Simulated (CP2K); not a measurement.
## MgBr$_{2}$: 6 runs along one coordinate

System: MgBr$_{2}$ (P-3m1, 3 atoms in the cell).
Method: Kohn-Sham DFT of a periodic cell, PBE, GTH-PBE with UZH-TZVP basis, no spin polarisation (CP2K 2026.2).

The 6 runs differ only in the geometry, by an even scaling of the cell at fixed fractional positions. The structure derives from an entry of the Crystallography Open Database.

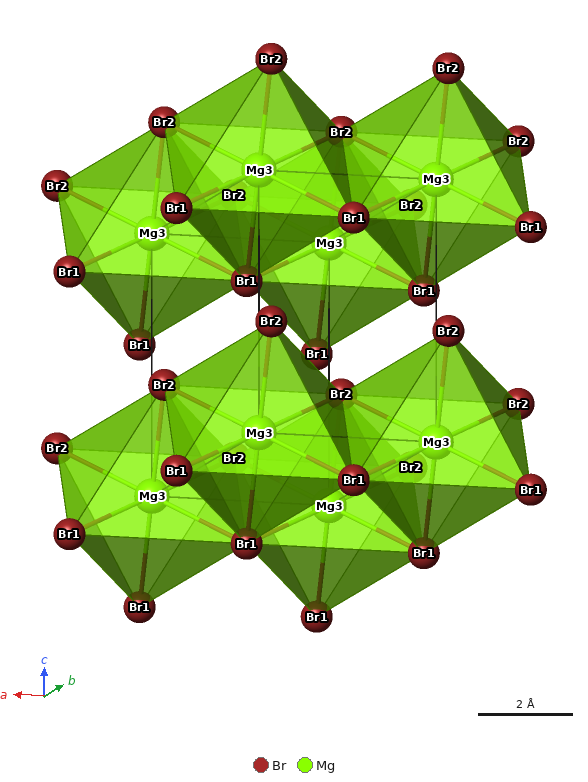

Figure 1. The structure of run 4 (polyhedral view of the cell of the calculation, seen at an oblique angle; polyhedra are completed across the faces of the cell; atoms are numbered from 1 in the order of the input).

**Input of run 4**
```
&GLOBAL
  PROJECT mgbr2_eos
  RUN_TYPE ENERGY_FORCE
  PRINT_LEVEL LOW
&END GLOBAL
&FORCE_EVAL
  METHOD QS
  STRESS_TENSOR ANALYTICAL
  &DFT
    BASIS_SET_FILE_NAME BASIS_MOLOPT_UZH
    POTENTIAL_FILE_NAME POTENTIAL_UZH
    WFN_RESTART_FILE_NAME previous-RESTART.kp
    &MGRID
      CUTOFF 1400
      REL_CUTOFF 60
      NGRIDS 4
    &END MGRID
    &QS
      METHOD GPW
      EPS_DEFAULT 1.0E-10
    &END QS
    &KPOINTS
      SCHEME MONKHORST-PACK 8 8 5
      GAMMA_CENTERED T
      SYMMETRY T
      SYMMETRY_BACKEND SPGLIB
    &END KPOINTS
    &SCF
      SCF_GUESS RESTART
      EPS_SCF 1.0E-6
      MAX_SCF 100
      ADDED_MOS 12
      CHOLESKY OFF
      EPS_EIGVAL 1.0E-7
      &DIAGONALIZATION ON
        ALGORITHM STANDARD
      &END DIAGONALIZATION
      &MIXING ON
        METHOD BROYDEN_MIXING
        ALPHA 0.4
        BETA 1.5
        NBUFFER 8
      &END MIXING
      &SMEAR ON
        METHOD FERMI_DIRAC
        ELECTRONIC_TEMPERATURE [K] 580.226
      &END SMEAR
    &END SCF
    &XC
      &XC_FUNCTIONAL PBE
      &END XC_FUNCTIONAL
    &END XC
    &PRINT
      &KPOINTS ON
      &END KPOINTS
      &MULLIKEN ON
      &END MULLIKEN
      &MO ON
        ENERGIES T
        OCCUPATION_NUMBERS T
        &EACH
          QS_SCF 0
        &END EACH
        ADD_LAST NUMERIC
      &END MO
    &END PRINT
  &END DFT
  &SUBSYS
    &CELL
      A 3.8352325234 0.0000000000 0.0000000000
      B -1.9176162617 3.3214087947 0.0000000000
      C 0.0000000000 0.0000000000 6.3014581618
      PERIODIC XYZ
    &END CELL
    &COORD
      Br  1.9176162619 1.1071362648 4.7260936214
      Br  -0.0000000002 2.2142725299 1.5753645405
      Mg  0.0000000000 0.0000000000 0.0000000000
    &END COORD
    &KIND Br
      BASIS_SET TZVP-MOLOPT-PBE-GTH-q7
      POTENTIAL GTH-PBE-q7
    &END KIND
    &KIND Mg
      BASIS_SET TZVP-MOLOPT-PBE-GTH-q10
      POTENTIAL GTH-PBE-q10
    &END KIND
    &PRINT
      &ATOMIC_COORDINATES ON
      &END ATOMIC_COORDINATES
      &CELL ON
      &END CELL
    &END PRINT
  &END SUBSYS
  &PRINT
    &FORCES ON
    &END FORCES
    &STRESS_TENSOR ON
    &END STRESS_TENSOR
  &END PRINT
&END FORCE_EVAL
```

Command:
```bash
OMP_NUM_THREADS=1 cp2k.psmp -i mgbr2_eos.inp -o mgbr2_eos.out
```

Run 2 differs from it as follows:
```diff
-      A 3.8352325234 0.0000000000 0.0000000000
-      B -1.9176162617 3.3214087947 0.0000000000
-      C 0.0000000000 0.0000000000 6.3014581618
+      A 3.7585072013 0.0000000000 0.0000000000
+      B -1.8792536006 3.2549627166 0.0000000000
+      C 0.0000000000 0.0000000000 6.1753950341
-      Br  1.9176162619 1.1071362648 4.7260936214
-      Br  -0.0000000002 2.2142725299 1.5753645405
+      Br  1.8792536009 1.0849875721 4.6315462756
+      Br  -0.0000000002 2.1699751445 1.5438487585
```

**Results, with one run withheld**

```tsv
run	volume per atom (Å³)	free energy per atom, from the lowest run given (meV)	pressure (GPa)	gap on the mesh (eV)
1	24.658	35.97	4.69	4.40
2	25.183	?	?	?
3	25.707	12.46	2.56	4.21
4	26.757	1.52	0.84	4.04
5	27.281	0.00	0.10	3.96
6	27.806	0.77	−0.56	3.88
```

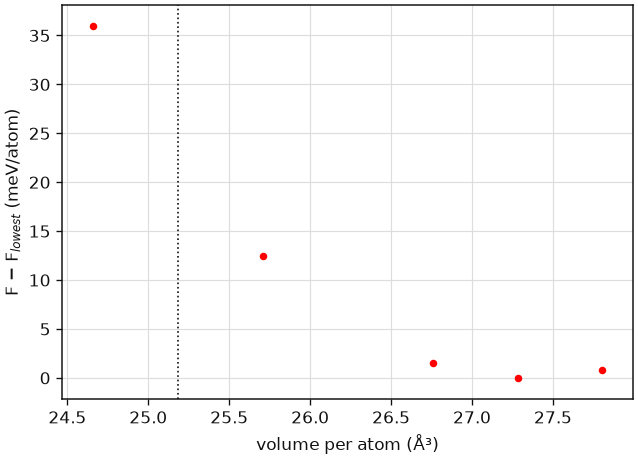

Figure 2. Free energy per atom of the runs given; the dotted line marks run 2.

Fit the runs given and predict run 2.

A cubic polynomial in V^(−2/3) (the Birch–Murnaghan form), fitted to the 5 runs given, misses them by under 0.01 meV per atom. With x = V^(−2/3) − 0.11279 Å⁻², it reads F = 3.9905 + 3033.9 x + 5.7639e+05 x² + 1.1586e+06 x³ (meV per atom). At run 2 it gives 22.46 meV per atom, and the run itself gives 22.48. The slope of the fit gives a pressure −dF/dV of 3.57 GPa there, and the run prints 3.57 GPa. The fit has its minimum at 27.359 Å³ per atom, where V d²F/dV² gives 35.8 GPa. Cell shape and fractional positions are held, so this is the stiffness under even scaling; the relaxed bulk modulus wasn't computed and can be far lower in a crystal of layers, chains or molecules like this one. The gap on the mesh goes, without turning, from 4.40 eV in run 1 to 3.88 eV in run 6; run 2 has 4.30 eV. These are gaps of this functional on this mesh, which can miss the band edges; they aren't the measured gap.

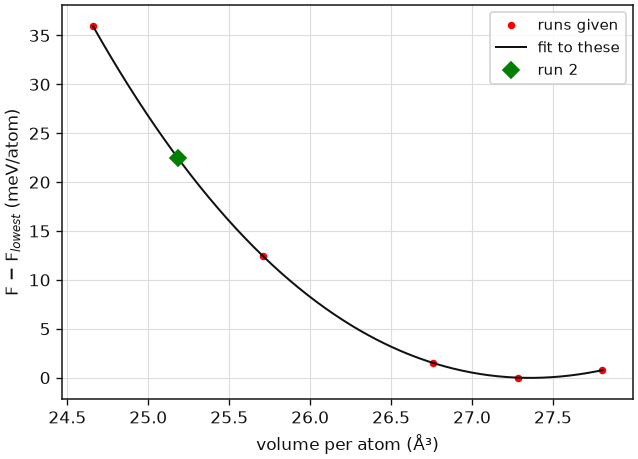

Figure 3. The fit and the withheld run.

**Some lines of the output (run 2)**
```
[...]
 MO| Band gap:            0.253575 a.u.          6.900115 eV
 MO| Band gap:            0.254571 a.u.          6.927227 eV
 MO| Band gap:            0.258187 a.u.          7.025621 eV
 MO| Band gap:            0.232826 a.u.          6.335524 eV
 MO| Band gap:            0.239323 a.u.          6.512301 eV
 MO| Band gap:            0.243673 a.u.          6.630688 eV
 MO| Band gap:            0.230929 a.u.          6.283898 eV
 MO| Band gap:            0.226082 a.u.          6.151994 eV
 MO| Band gap:            0.229431 a.u.          6.243134 eV
 MO| Band gap:            0.232558 a.u.          6.328229 eV
 MO| Band gap:            0.230747 a.u.          6.278954 eV
 MO| Band gap:            0.217095 a.u.          5.907450 eV
 MO| Band gap:            0.218781 a.u.          5.953343 eV
 MO| Band gap:            0.248291 a.u.          6.756346 eV
```

Run times: 6 timed runs behind this (PBE single point; inputs of 3 atoms) took 20 to 22 s of wall time each (median 21 s), on one thread of Arm Neoverse V2. The hosts were shared with other jobs, which can slow a run.
